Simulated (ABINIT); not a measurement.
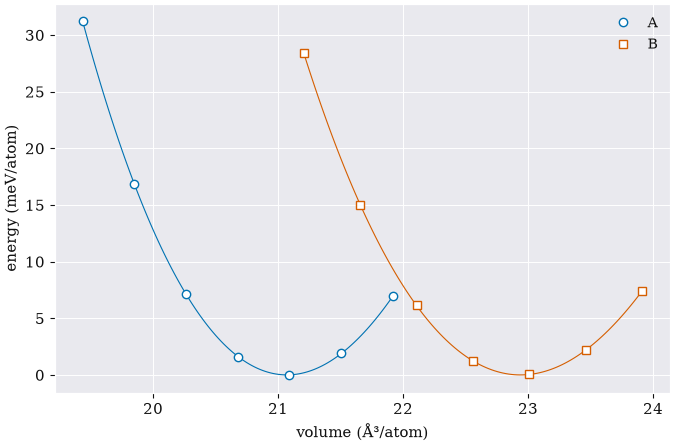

The figure compares two calculations of the energy against volume, each curve from its own zero. The first is for YCu, space group Pm-3m (No. 221).

The cell holds 2 atoms.

How it was computed, with ABINIT 10.8.3: plane-wave DFT, no spin polarisation; energies at scaled volumes of the given cell, shape and fractions fixed, counted from the fit's minimum, third-order Birch-Murnaghan fit. Level: PBE.

k mesh 8×8×8; occupations Fermi–Dirac; smearing width 0.05 eV; potentials JTH PAW PBE v2.0; wave cutoff 707.5 eV; program settings ecut fine grid 1306.15 eV.

In the second, Cu is replaced by Zn on all its sites, which gives YZn in the same structure. The second calculation uses wave cutoff 598.6505 eV.

Which of A and B is the second calculation, and what did the change do?

B. The equilibrium volume rises from 21.07 to 22.94 Å³/atom (+8.9 %) and the bulk modulus falls from 69.5 to 61.4 GPa (−12 %).

For both, limits of the calculation: pressures at fixed basis lie under the slope of the energies.

V0 and the bulk modulus come from third-order Birch–Murnaghan fits.

Timing: of two timed runs behind this (PBE equation of state; inputs of 2 atoms), the shorter took 2.7 min of wall time and the longer 4.9 min, on one thread of Arm Neoverse V1 or Arm Neoverse V2. Launch command: `abinit run.abi > log 2>&1`. The hosts were shared with other jobs.
